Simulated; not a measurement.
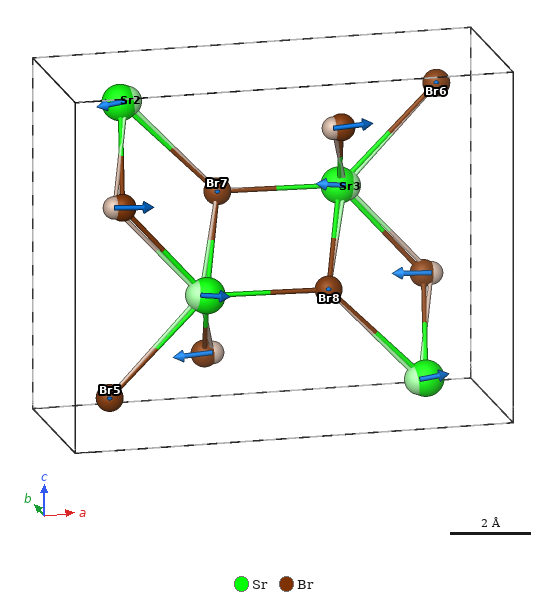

A relaxation of crystalline SrBr2 (set up in Pnma). The starting structure is drawn faded, the final one solid; blue arrows show the displacements, magnified 5 times.

The picture is a ball-and-stick view of the cell of the calculation, seen slightly off an axis.

These are results of an electronic-structure code, DFT, r2SCAN, plane-wave PAW, default files, scalar-relativistic, not measurements.

Input
```yaml
crystal:
  lattice:
    - [11.42, 0.0, 0.0]
    - [0.0, 4.3, 0.0]
    - [0.0, 0.0, 9.2]
  atoms:
    - { symbol: Sr, position: [0.8111, 0.25, 0.1083] }
    - { symbol: Sr, position: [0.1889, 0.75, 0.8917] }
    - { symbol: Sr, position: [0.6889, 0.75, 0.6083] }
    - { symbol: Sr, position: [0.3111, 0.25, 0.3917] }
    - { symbol: Br, position: [0.1028, 0.25, 0.1194] }
    - { symbol: Br, position: [0.8972, 0.75, 0.8806] }
    - { symbol: Br, position: [0.3972, 0.75, 0.6194] }
    - { symbol: Br, position: [0.6028, 0.25, 0.3806] }
    - { symbol: Br, position: [0.6139, 0.25, 0.8417] }
    - { symbol: Br, position: [0.3861, 0.75, 0.1583] }
    - { symbol: Br, position: [0.8861, 0.75, 0.3417] }
    - { symbol: Br, position: [0.1139, 0.25, 0.6583] }
kpoints:
  mp_grid: { grid: [3, 7, 3] }
scf:
  occupations: { method: fermi_dirac, width: 0.01 }
hamiltonian:
  xc: r2scan
  pseudopotentials: { kind: paw }
output:
  forces: true
  stress: true
  populations: true
  efg:
    quadrupole_moments_barn: { Sr: 0.305, Br: 0.2579 }
    contact_densities: true
relax:
  f_tol: 0.02
  max_steps: 60
```

Launched with:
```bash
dft run input.yaml --threads 1 --pin off --max-ram 3072MiB --backend cpu --events-out ev --progress --plain --runs-dir out
```

Describe the change and its energy.

Answer. The energy falls by 19.5 meV per atom in 5 geometry steps. Largest force component: 0.39 eV/Å at the start, 0.0015 eV/Å at the end. The largest moves, 0.21 Å, are those of Br9, Br10, Br11 and Br12. Br11 goes along −a. Largest moves by element: Br 0.21 Å, Sr 0.16 Å. The cell stays as it was. Among the contacts that change: Sr1–Br5 3.333 → 3.175 Å, Sr1–Br8 3.455 → 3.565 Å, Sr1–Br11 3.157 → 3.073 Å, Sr1–Br6 3.159 → 3.113 Å. Bond angles that change, for instance: Sr2–Br10–Sr4 108.5° → 114.4°, Sr4–Br10–Sr4 85.8° → 88.8°, Sr3–Br8–Sr4 106.9° → 104.6°. The space group stays Pnma (No. 62). Cost: 12 min on 1 thread of Arm Neoverse N1, with other jobs on the host, peak memory 1.8 GiB.
